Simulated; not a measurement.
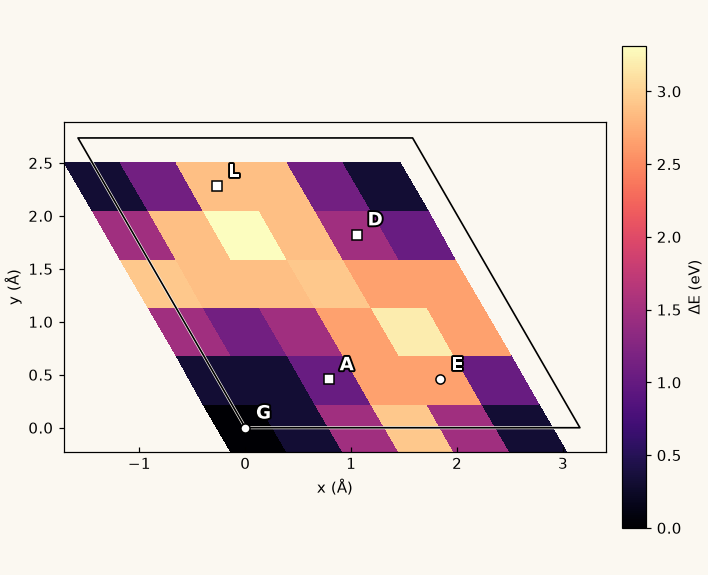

O on a two-dimensional sheet of WS₂ (12 atoms of substrate and one adsorbate in a 2 × 2 cell). 
- O is moved over the surface cell; relaxed at each place: the height of the adsorbate's atoms; substrate rigid; the origin of the map has the adsorbate above S9.
- Places are given modulo a cell vector. The map is drawn in real space over the plane of the surface.
- Grid: 6 × 6 points; 10 points were computed and 26 follow by symmetry.
- Places are given in fractions of the 1 × 1 surface cell.
- Energies are in eV, from the lowest grid point.
- Energies and slopes of some neighbouring points disagree (a jump in structure or state, or too coarse a mesh). The magnetic moment jumps between some neighbouring points.
- Method: DFT PBE+D3(BJ), scalar-relativistic, plane waves, PAW. Settings: cutoff 420 eV, k-mesh 6×6×1, gaussian smearing 0.05 eV, spin-polarised.

Drawn: one coloured cell a grid point, the outline of one cell of the plane, lettered points.

Question: Is L the lowest point of the computed grid?

Answer: No. L lies 2.86 eV above the lowest grid point, which is at the top site over a surface S atom, (0/6, 0/6) of the cell vectors.

Question: Rank the lettered points by energy, lowest first.

Answer: G (0.00 eV), A (1.03 eV), D (1.49 eV), E (2.65 eV), L (2.86 eV).

PAW datasets: the set soft_1.

The run behind this (13 atoms in its input) needed 18 min (wall time) on 4 threads of Intel Xeon 6975P-C (Granite Rapids). Command: `dft run input.yaml --threads 4 --pin off --max-ram 12288MiB --backend cpu --events-out ev --progress --plain --runs-dir out`. The host was shared with other jobs. The program was a development build.
